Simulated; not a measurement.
WS2

The calculation's input:

```
crystal:
  lattice:
    - [3.1835163552, 0.1193818633, 0.0]
    - [-1.4883704512, 2.6973151053, 0.0]
    - [0.0, 0.0, 16.95057789]
  atoms:
    - { symbol: W, position: [0.3333333333, 0.6666666667, 0.0] }
    - { symbol: S, position: [0.6666666667, 0.3333333333, 0.90799949] }
    - { symbol: S, position: [0.6666666667, 0.3333333333, 0.09200051] }
basis:
  ecutwfc: 420
kpoints:
  mp_grid: { grid: [12, 12, 2] }
hamiltonian:
  xc: pbesol
scf:
  occupations: { method: gaussian, width: 0.05 }
output:
  forces: true
  stress: true
  eigenvalues: true
  write_density: true
  write_potential: true
  elf: true
  volumetric_format: npy
```

Run with:

```sh
dft run input.yaml --threads 1 --pin off --max-ram 2560MiB --backend cpu --events-out ev --progress --plain --runs-dir out
```

Below, planes, directions and counts refer to the conventional cell (a = 3.08 Å, b = 16.95 Å, c = 3.19 Å, α = 90.00°, β = 116.74°, γ = 90.00°).

Space group Pm; a structure from a database of computed crystals, not necessarily the ambient phase; changed on purpose from its base cell (strain +0.0750 x Voigt [0, 0, 0, 0, 0, 1], atoms carried along); not relaxed (largest force 0.5 eV/Å).

All numbers below come from DFT PBEsol, scalar-relativistic, plane waves, PAW.

The density is the valence pseudo-density of a PAW calculation; it isn't the true density close to the nuclei.

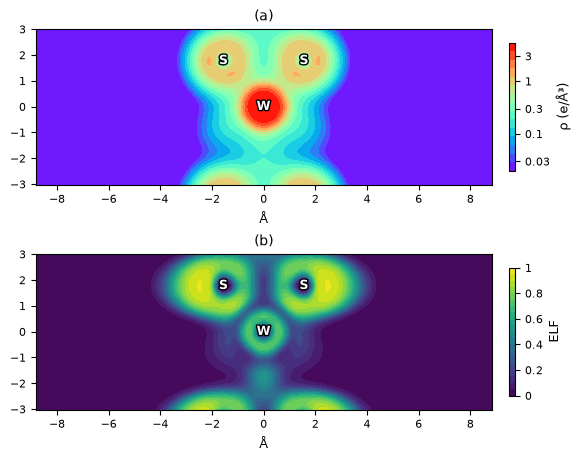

Figure 1. (a) valence charge density (pseudo); (b) electron localisation function on the (101) plane of the conventional cell.

Q: Interpret the plot.

A: The plane passes through W and S nuclei. W–S (2.37 Å): ρ at the midpoint is about 0.68 e/Å³; the ELF peaks at about 0.85 in the valence shell of S, 0.8 Å from its nucleus, and is about 0.50 at the midpoint. The density dies away to nearly zero in the voids. The features right at W lie inside the PAW spheres, where the map follows smoothed inner orbitals and isn't to be read closely.

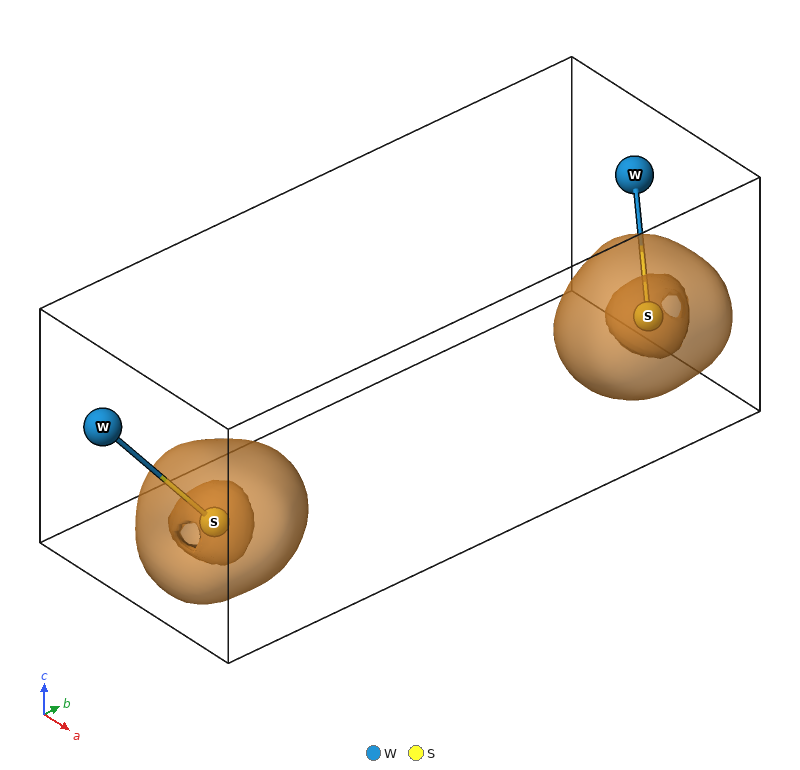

Figure 2. Isosurface of the electron localisation function at 0.7 (orange), seen slightly off an axis. Only the valence region is drawn (cores and ρ < 0.01 e/Å³ removed). Sticks mark near contacts.

Q: Describe the localisation domains.

A: The surface consists of two regions wrapped around S (the valence shell of each), counted in one cell of 3 atoms. Any copies at cell faces, edges or corners count once.


 W–S (2.41 Å): the ELF peaks at about 0.85 in the valence shell of S, 0.8 Å from its nucleus, and is about 0.50 at the midpoint.

Q: Metal or insulator at this level of theory?

A: It is gapped, with a Kohn–Sham gap of 1.8 eV on the k-point mesh (the band edges may lie off the mesh, which would make the gap smaller).

Cost: the PBEsol single point behind this (3 atoms in its input) took 77 s of wall time on one thread of Intel Xeon at 2.5 GHz (Skylake/Cascade Lake), with a peak memory of 0.61 GiB. The host was shared, and the program was a development build.
